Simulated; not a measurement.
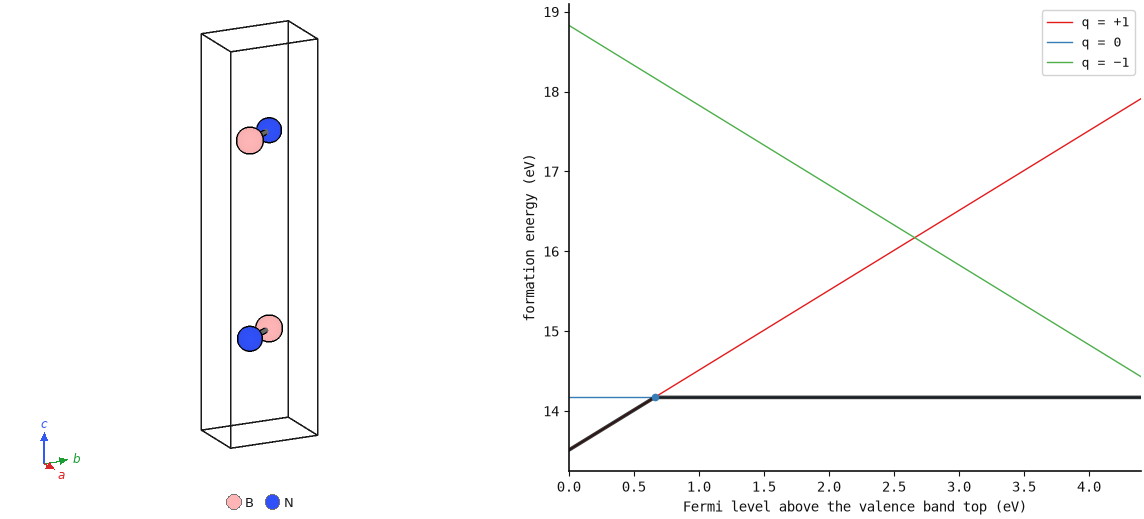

Formation energy of each charge state against the Fermi level for substitution (removed N, added Sb) in BN. The thick line follows the lowest charge state; the axis spans the host's computed gap. The cell is drawn beside the plot.

The stable charge changes at 0.67 eV (+1/0) above the valence band top. Of the charges run, the lowest is +1 at the valence band top, 0 at mid-gap and 0 at the conduction band bottom, 4.40 eV higher. With the Fermi level at mid-gap the formation energy is 14.2 eV against the elements' standard states.

Calculation: charge states of a point defect in a periodic supercell, each relaxed, energies over the elements' standard states with the Fermi level at the host's valence band top, point-charge and potential alignment terms added, no band filling term, levels over that top; plane waves with PAW datasets; energies extrapolated to zero smearing. Level: PBE, allowed.

host atoms in supercell 48; wave cutoff 420 eV; k mesh 2×2×2; occupations Gaussian; smearing width 0.01 eV; k shift (0, 0, 0) (mesh steps); start displacement 0 Å; defect kind substitution; removed element N; added element Sb; defect place (0.3333, 0.6667, 0.75) (fraction of the host cell vector); host gap 4.399 eV; static dielectric xx yy zz (5.47, 5.47, 2.14).

Cell as given: a = 2.512 Å, b = 2.512 Å, c = 8.343 Å, α = 90.00°, β = 90.00°, γ = 120.00°; 4 atoms.

Keep in mind: atoms far too close; charged cell in a neutralising background; coarse k mesh; fractional moment from partly filled bands; narrow smearing for a metal; potential alignment in doubt; small supercell; symmetry that the supercell leaves at the site kept.

Wall-clock times with 48 atoms in the input: PBE single point, 2.5 s on 4 threads of Intel Xeon 6975P-C (Granite Rapids); PBE relaxation (3 runs), 48 to 75 s each on 4 threads (processor not recorded). Launch command: `dft run input.yaml --threads 4 --pin off --max-ram 6144MiB --backend cpu --events-out ev --progress --plain --runs-dir out`. The times give a sense of scale, and aren't a controlled comparison. Some machines were shared, so the times are rough. The program was a development build.
